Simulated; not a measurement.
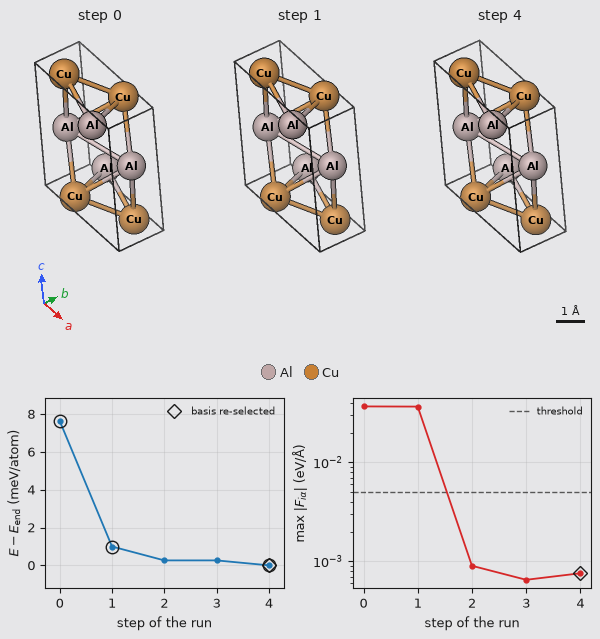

Frames of a relaxation of crystalline Al2Cu (set up in I4/mcm), marked on the history of the run. A ball-and-stick model of the cell of the calculation, seen slightly off an axis.

All numbers below come from an electronic-structure code, DFT PBE, scalar-relativistic, plane waves, PAW. Set-up: plane-wave cutoff 420 eV; k-point mesh 10 × 10 × 10; occupations gaussian; smearing width 0.1 eV; no spin polarisation; cell and atoms relaxed; force threshold 0.005 eV/Å; at most 80 steps.

Question: What happens along the run?

Answer: No atom moves by more than 0.005 Å relative to the cell. The volume changes by +3.9 %, with a = b = c 4.869 → 4.927 Å (+1.2 %), α 104.0° → 104.2°, β 104.0° → 104.2°, γ 121.1° → 120.6°. Some distances before and after: Cu–Cu 2.393 → 2.441 Å, Al–Al 2.851 → 2.899 Å, Al–Cu 2.555 → 2.585 Å, Al–Al 2.691 → 2.717 Å. The space group stays I4/mcm (No. 140). After 3 accepted moves (4 points after the start) the energy has fallen by 7.6 meV per atom. The largest force component goes from 0.037 to 0.00076 eV/Å. The pressure goes from 4.21 to 0.01 GPa. At 1 point the geometry stayed and the basis and grid were re-selected for the new cell (energy shift of 0.3 meV per atom at most each time). Energy changes below include the shifts from bases selected anew. From step 0 to 1: volume +2.8 %, energy −6.6 meV per atom. From step 1 to 4: volume +1.0 %, energy −1.0 meV per atom.

Cost: a run of the PBE cell relaxation behind this (6 atoms in its input) took 40 s on one thread of Intel Xeon 6975P-C (Granite Rapids), with a peak memory of 0.61 GiB. Command: `dft run input.yaml --threads 1 --pin off --max-ram 2560MiB --backend cpu --events-out ev --progress --plain --runs-dir out`. The host was shared, and the program was a development build.
